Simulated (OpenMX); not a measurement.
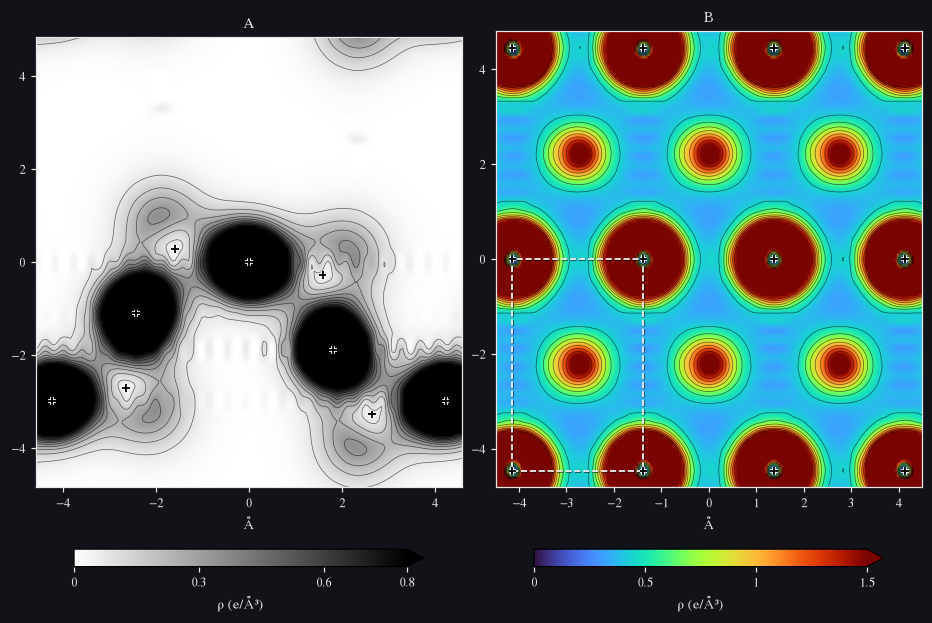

The valence electron density of 2 systems, each on a plane through atoms (crosses mark nuclei in the plane).

Computed with Kohn-Sham DFT of a periodic cell, LDA, OpenMX 2013 LDA set (OpenMX).

System 1: SiO2, the (101) plane of the conventional cell. Space group P2₁; a cell that goes back to a database of computed crystals (as listed there, or changed since), not necessarily the ambient phase.

```xyz
12
Lattice="5.1868 0.0000 0.0000 0.0000 8.4647 0.0000 -2.5511 0.0000 4.5616" Properties=species:S:1:pos:R:3 pbc="T T T"
Si    2.8854    4.7705    1.4338
Si   -0.2497    0.5382    3.1278
Si    0.3063    3.7142    2.9542
Si    2.3294    7.9466    1.6075
O     2.6048    6.3582    1.5237
O     0.9268    8.1694    2.3892
O     0.4166    4.3360    4.4412
O     0.0309    2.1258    3.0380
O     1.7089    3.9370    2.1724
O     2.2191    0.1036    0.1204
O    -0.8831    4.4579    2.1483
O     3.5188    0.2255    2.4134
```

System 2: Re, the (010) plane of the conventional cell. Space group P6₃/mmc; computed pressure about −10 GPa in this cell.

```
Re
1.0
     2.76080    0.00000    0.00000
    -1.38040    2.39092    0.00000
     0.00000    0.00000    4.45820
Re
2
Cartesian
  1.3804 0.7970 3.3436
  0.0000 1.5940 1.1145
```

**Match each panel to its system.**

Panel A is system 1, SiO2: the plane holds Si and O. Si–O (1.61 Å): ρ at the midpoint is about 1.2 e/Å³. Panel B is system 2, Re: the plane holds Re. Re–Re (2.76 Å): the density is about 0.44 e/Å³ at the midpoint.

Of two timed runs behind this (LDA band structure; inputs of 2 to 12 atoms), the shorter needed 3.1 min of wall time and the longer 4.6 min, on one thread of Arm Neoverse V2 or Intel Xeon Platinum 8488C (Sapphire Rapids). Launch command of the longer: `openmx SiO2.dat -nt 1 > SiO2.std`. The hosts were shared with other jobs, which can slow a run.
